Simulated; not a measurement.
# Energy of NiSi along a shift of atoms along one path

System: NiSi (R3, 8 atoms in the cell).
Method: DFT PBEsol, scalar-relativistic, plane waves, PAW, no spin polarisation.

The 8 runs differ only in the geometry, by a shift of atoms along one path in a fixed cell. The shift s is measured from run 5: Si1 moves along the Cartesian direction (0.58, 0.58, 0.58). The structure derives from an entry of the Crystallography Open Database.

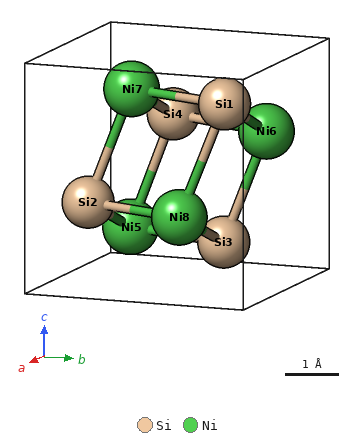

Figure 1. The structure of run 5 (ball-and-stick view of the cell of the calculation, seen slightly off an axis; atoms are numbered from 1 in the order of the input). An atom can appear more than once, as a periodic image.

**Input of run 5**
```yaml
crystal:
  lattice:
    - [4.4679769961, 0.0, 0.0]
    - [0.0, 4.4679769961, 0.0]
    - [0.0, 0.0, 4.4679769961]
  atoms:
    - { symbol: Si, position: [0.8593864902, 0.8593864902, 0.8593864902] }
    - { symbol: Si, position: [0.6535354713, 0.1535354713, 0.3464645287] }
    - { symbol: Si, position: [0.3464645287, 0.6535354713, 0.1535354713] }
    - { symbol: Si, position: [0.1535354713, 0.3464645287, 0.6535354713] }
    - { symbol: Ni, position: [0.1489904887, 0.1489904887, 0.1489904887] }
    - { symbol: Ni, position: [0.3510095113, 0.8510095113, 0.6489904887] }
    - { symbol: Ni, position: [0.6489904887, 0.3510095113, 0.8510095113] }
    - { symbol: Ni, position: [0.8510095113, 0.6489904887, 0.3510095113] }
basis:
  ecutwfc: 420
kpoints:
  mp_grid: { grid: [10, 10, 10] }
hamiltonian:
  xc: pbesol
scf:
  occupations: { method: gaussian, width: 0.15 }
output:
  forces: true
  stress: true
  eigenvalues: true
```

Command:
```bash
dft run input.yaml --threads 2 --pin off --max-ram 5120MiB --backend cpu --events-out ev --progress --plain --runs-dir out
```

Lattice vectors (Å) and fractional positions of run 5:
```
   4.467977    0.000000    0.000000
   0.000000    4.467977    0.000000
   0.000000    0.000000    4.467977
Si  0.859386  0.859386  0.859386
Si  0.653535  0.153535  0.346465
Si  0.346465  0.653535  0.153535
Si  0.153535  0.346465  0.653535
Ni  0.148990  0.148990  0.148990
Ni  0.351010  0.851010  0.648990
Ni  0.648990  0.351010  0.851010
Ni  0.851010  0.648990  0.351010
```

Run 2 differs from it as follows:
```diff
-    - { symbol: Si, position: [0.8593864902, 0.8593864902, 0.8593864902] }
+    - { symbol: Si, position: [0.8270815864, 0.8270815864, 0.8270815864] }
```

**Results, with one run withheld**

```csv
run,shift s of Si1 (Å),"free energy per atom, from the lowest run given (meV)",pressure (GPa),force along the path (eV/Å)
1,−0.3000,27.84,1.61,2.386
2,−0.2500,?,?,?
3,−0.2000,5.54,0.45,1.189
4,−0.0500,0.00,0.03,−0.615
5,0.0000,5.83,0.25,−1.257
6,0.0500,15.80,0.65,−1.941
7,0.0750,22.42,0.92,−2.303
8,0.1000,30.21,1.24,−2.682
```

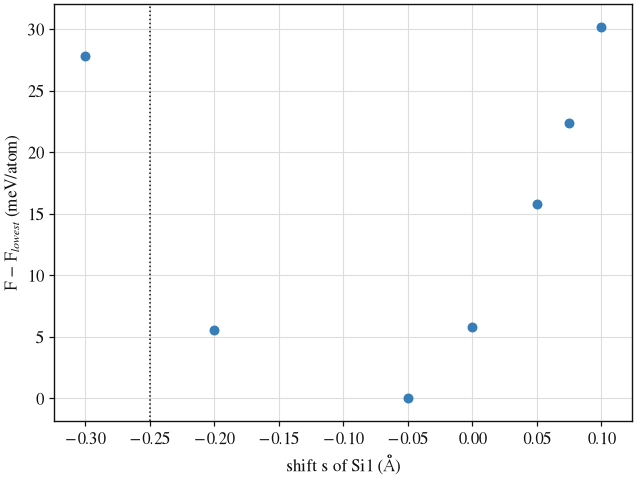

Figure 2. Free energy per atom of the runs given; the dotted line marks run 2.

Fit the runs given and predict run 2.

A cubic polynomial in the coordinate, fitted to the 7 runs given, misses them by at most 0.10 meV per atom. With x = s + 0.0464, it reads F = 0.19702 + 84.189 x + 799.66 x² + 150.25 x³ (meV per atom). At run 2 it gives 14.94 meV per atom, and the run itself gives 14.82. The slope of the fit gives a force −dF/ds of 1.782 eV/Å along the path (summed over the atoms that move), and the printed forces give 1.783 eV/Å. The fit has its minimum at s = −0.0998 Å.

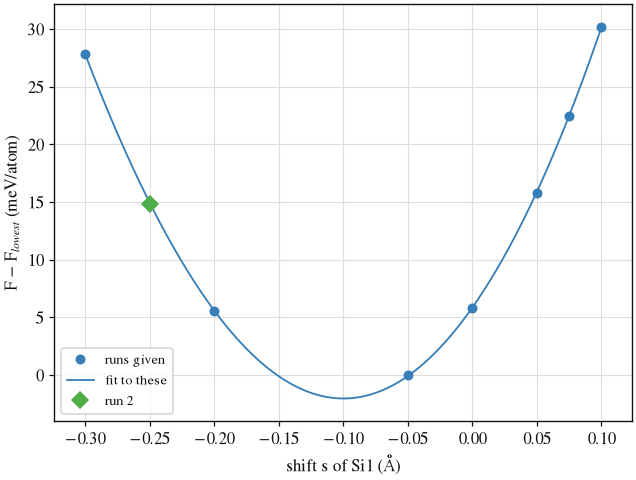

Figure 3. The fit and the withheld run.

**Output, shortened to warnings, some set-up lines, iterations and results (run 2)**
```
Basis set: ecut = 420 eV, 1743 PW (Γ), exchange–correlation on 60×60×60 points (8 copies of the dense FFT grid, shifted against one another)
Symmetry: 3 space group operations
k-points: 172 of 1000 (time reversal used)
Initial density: superposition of atomic densities (neutral atoms: chi_scale 0, normalization atom), corrected by the library's trained network
[...]
SCF iter   1: F=—  HF=-25709.772501 eV  |F-HF|=—  |Δ(HF+E_count)|=         —  Δρ=1.87e-2  dr2=1.74e-1  ethr=1.77e-3  ⟨swp⟩=7.5  Hψ=35933  notcnv=0
SCF iter   2: F=—  HF=-25709.745580 eV  |F-HF|=—  |Δ(HF+E_count)|=   2.69e-2  Δρ=4.69e-3  dr2=1.16e-2  ethr=1.98e-4  ⟨swp⟩=3.0  Hψ=18940  notcnv=0  defer=304
SCF iter   3: F=—  HF=-25709.744047 eV  |F-HF|=—  |Δ(HF+E_count)|=   1.53e-3  Δρ=1.43e-3  dr2=1.20e-3  ethr=1.31e-5  ⟨swp⟩=1.0  Hψ=8782  notcnv=0  defer=304
SCF iter   4: F=—  HF=-25709.743786 eV  |F-HF|=—  |Δ(HF+E_count)|=   2.60e-4  Δρ=2.44e-4  dr2=2.99e-5  ethr=1.37e-6  ⟨swp⟩=2.1  Hψ=12091  notcnv=0  defer=304
SCF iter   5: F=—  HF=-25709.743792 eV  |F-HF|=—  |Δ(HF+E_count)|=   6.12e-6  Δρ=8.84e-5  dr2=4.97e-6  ethr=3.40e-8  ⟨swp⟩=2.1  Hψ=13967  notcnv=0  defer=304
SCF iter   6: F=—  HF=-25709.743792 eV  |F-HF|=—  |Δ(HF+E_count)|=   5.12e-7  Δρ=3.56e-5  dr2=7.33e-7  ethr=5.65e-9  ⟨swp⟩=2.0  Hψ=15154  notcnv=0  defer=304
SCF iter   7: F=-25709.743792 eV  HF=-25709.743792 eV  |F-HF|=4.25e-8  |Δ(HF+E_count)|=   4.71e-8  Δρ=9.29e-6  dr2=5.47e-8  ethr=1.14e-10  ⟨swp⟩=7.9  Hψ=40965  notcnv=0
SCF 1 converged in 7 iterations: F = -25709.743792 eV  dr2 = 5.47e-8
SCF converged after 7 iterations
Free energy (F): -25709.743792 eV
Harris-Foulkes:  -25709.743792 eV  (|F-HF|=4.25e-8)
Internal energy: -25709.714304 eV  (E = F + TS)
E sigma→0 (E₀):  -25709.729048 eV
Entropy (-TS):   -0.029487 eV (-3.686 meV/atom)
Fermi energy:    16.837149 eV
--- Per-component energies (eV) ---
  E_band       = -1156.150377
  E_kinetic    = 1321.621321
  E_local      = -17203.960212  (includes V_loc(G=0)·N_el)
  E_nonlocal   = 2651.673991
  E_hartree    = 7416.793767
  E_xc         = -568.977932
  E_vxc        = -641.040512  (∫ρ·V_xc dr)
  E_paw        = -8382.785877  (= ΣΔE_a)
  E_vpaw       = -2118.057040  (= ΣTr[D̂ρ^β])
  E_aug_tail   = 0.002120  (compensation charges beyond the density's cutoff)
  E_ewald      = -10944.996881
  E_core_change = 0.915398  (= ΣΔE_core)
  E_smearing   = -0.029487  (= −TS)
  E_closure    = -0.000000  (closes the sum)
  Σ components = -25709.743792   (vs F -25709.743792, Δ=0.00e0)
--- Forces (eV/Å), atoms counted from 1 ---
  atom   1  Si     1.02913656     1.02913656     1.02913656
  atom   2  Si     0.03110327    -0.07566834    -0.14435530
  atom   3  Si    -0.14435530     0.03110327    -0.07566834
  atom   4  Si    -0.07566834    -0.14435530     0.03110327
  atom   5  Ni    -0.21824541    -0.21824541    -0.21824541
  atom   6  Ni    -0.48467452     0.01486500    -0.15214602
  atom   7  Ni    -0.15214602    -0.48467452     0.01486500
  atom   8  Ni     0.01486500    -0.15214602    -0.48467452
  max |Σ_I F_I| component: 1.52e-5 eV/Å
--- Stress (GPa, compression-positive) ---
        0.938152      -0.190028      -0.190028
       -0.190028       0.938152      -0.190028
       -0.190028      -0.190028       0.938152
  P = ⅓ Tr σ = 0.9382 GPa (9.382 kbar)
```

Notes: The run has no spin polarisation, so a magnetic state may lie lower.

Cost: 8 timed runs behind this (PBEsol single point; inputs of 8 atoms) took 30 to 34 s of wall time each (median 32 s), on 2 threads of Intel Xeon Platinum 8259CL (Skylake/Cascade Lake). The hosts were shared with other jobs. The program was a development build.
